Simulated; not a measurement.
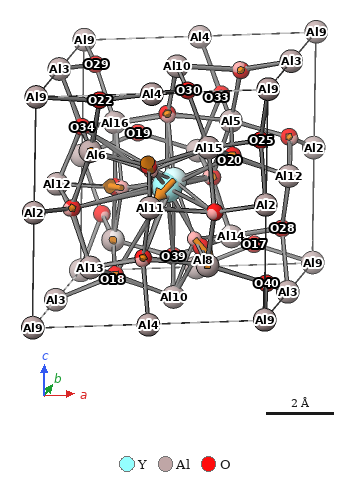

A relaxation of a defect cell of composition YAl₁₅O₂₄. The starting structure is drawn faded, the final one solid; orange arrows show the displacements, 3 times their true length.

Style: ball-and-stick. Shown: the cell of the calculation (origin shifted), slightly off an axis.

These are results of an electronic-structure code, DFT PBEsol, scalar-relativistic, plane waves, PAW, not measurements. Settings: plane-wave cutoff 420 eV; k-point mesh 2 × 2 × 2; occupations gaussian; smearing width 0.02 eV; mesh shifted by (0.5, 0.5, 0.5); no spin polarisation; atoms relaxed in a fixed cell; force threshold 0.03 eV/Å; at most 40 steps.

Q: What happened in the run?

A: The Y atom moves most: 0.32 Å along [−1 −1 −1]. By element the largest moves are Y 0.32 Å, O 0.32 Å, Al 0.08 Å. The cell doesn't change. Some distances before and after: O–Y 3.438 → 3.078 Å, O–Y 1.974 → 2.284 Å, Al–Y 2.657 → 2.932 Å, O–Y 1.861 → 2.049 Å. Among the angles between lasting bonds that change: O–Y–O 164.2° → 147.1°, Y–O–Al 132.2° → 117.9°, Al–O–Al 132.2° → 145.5°. After 5 geometry steps the energy has fallen by 4.864 eV per cell of the calculation. Largest force component: 8.1 eV/Å at the start, 0.019 eV/Å at the end.

Limits of the set-up: the periodic images lie only 7.0 Å apart, so the values are limited by the cell's size.

Time and hardware: the PBEsol relaxation behind this (40 atoms in its input) needed 14 s (wall time) on 8 threads of Arm Neoverse V2, with a peak memory of 0.8 GiB. Command: `dft run input.yaml --threads 8 --pin off --max-ram 16384MiB --backend cpu --events-out ev --progress --plain --runs-dir out`. The host was shared, and the program was a development build.
